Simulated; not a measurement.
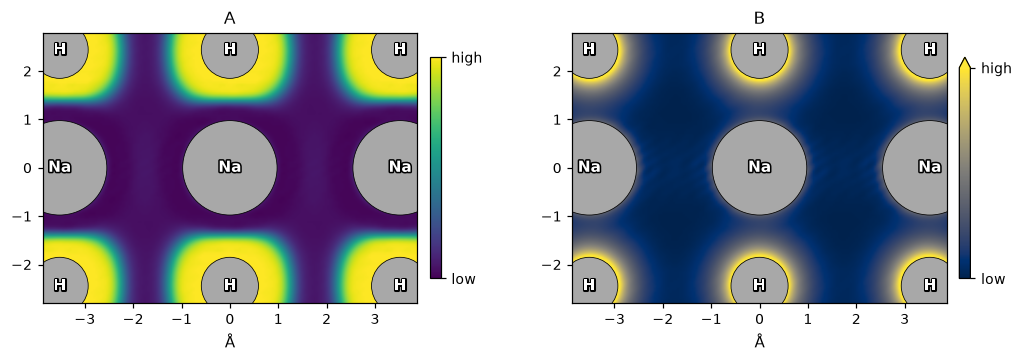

NaH: 2 fields on the (100) plane of the conventional cell, with unlabelled colour scales. Grey discs cover the atomic cores.

Space group I4/mmm; changed on purpose from its base cell (equal xx and yy strain of +2 %, PAW files).

Level of theory: DFT, PBEsol, PAW with the program's default frozen-core files, scalar-relativistic.

Q: Match the panels to the quantities (electron localisation function and valence pseudo-density).

A: Panel A: electron localisation function. Panel B: valence pseudo-density. From the grid: Na–H (2.44 Å): ρ is about 0.08 e/Å³ halfway; the ELF climbs to about 1 towards the hydrogen; a hydride-like H with a filled shell, bound largely ionically.

The run behind this (2 atoms in its input) took 2.3 s on one thread of Arm Neoverse V1, with a peak memory of 0.3 GiB. The host was shared, and the program was a development build.
